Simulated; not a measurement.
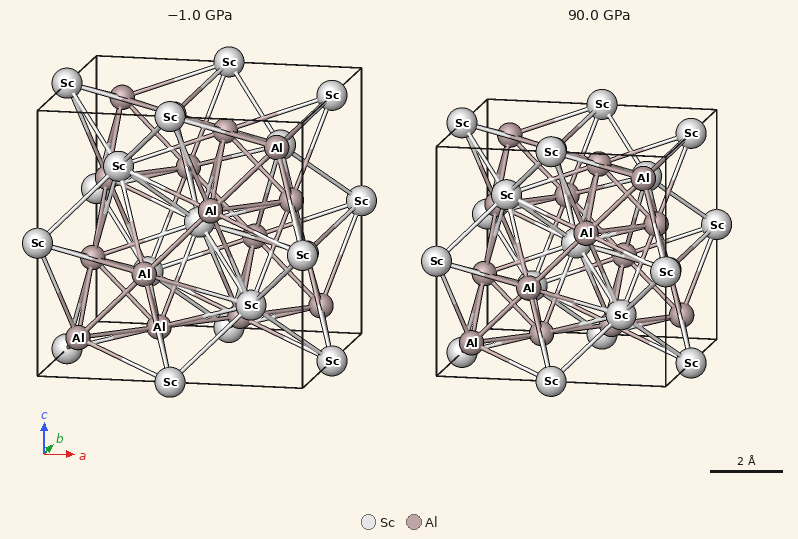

Crystalline ScAl2 (set up in Fd-3m), relaxed (cell and atoms) at several target pressures. The picture shows the first and the last member. A ball-and-stick model of the conventional cell (4 times the calculation's cell), seen slightly off an axis. Lengths and directions refer to the drawn axes.

Computed with an electronic-structure code: DFT PBEsol, scalar-relativistic, plane waves, PAW. Settings: plane-wave cutoff 420 eV; k-point mesh 8 × 8 × 8 at −1.0 to 12.0, 10 × 10 × 10 at 25.0 to 90.0 GPa; occupations gaussian; smearing width 0.1 eV; no spin polarisation; cell and atoms relaxed; force threshold 0.008 eV/Å.

```tsv
pressure (GPa)	volume (Å³/atom)	a (Å)
−1.0	17.969	7.555
0.0	17.767	7.527
1.0	17.592	7.502
4.0	17.060	7.426
12.0	15.989	7.267
25.0	14.742	7.073
50.0	?	?
90.0	11.614	6.532
```

### Estimate the missing row from the others, and compare with the calculation.

Murnaghan's form V = V₀(1 + B′P/B₀)^(−1/B′), with V₀ = 17.767 Å³ from the row at zero pressure, fits the other rows with B₀ = 95.4 GPa and B′ = 3.37 (largest miss 0.024 Å³). At 50.0 GPa it gives 17.767 × (1 + 3.37 × 50.0/95.4)^(−1/3.37) = 13.137 Å³ per atom. The calculation gives 13.166 Å³/atom (a = 6.811 Å). The estimate is 0.029 Å³/atom too low. From the first member to the last: Sc–Sc 3.272 → 2.829 Å, Al–Sc 3.132 → 2.708 Å, Al–Al 2.671 → 2.309 Å.

The whole series:

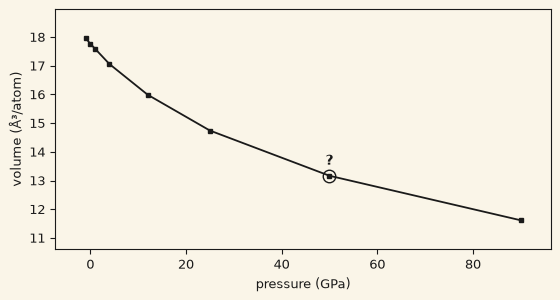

Time and hardware: 8 of the runs behind this (inputs of 6 atoms) needed 6.1 to 33 s of wall time each (median 17 s), on one thread of AMD EPYC 9R45 (Zen 5) or Arm Neoverse V2. Among them: PBEsol cell relaxation, 6.1 s. Launch command: `dft run input.yaml --threads 1 --pin off --max-ram 2560MiB --backend cpu --events-out ev --progress --plain --runs-dir out`. The hosts were shared, so the times are rough. The program was a development build.
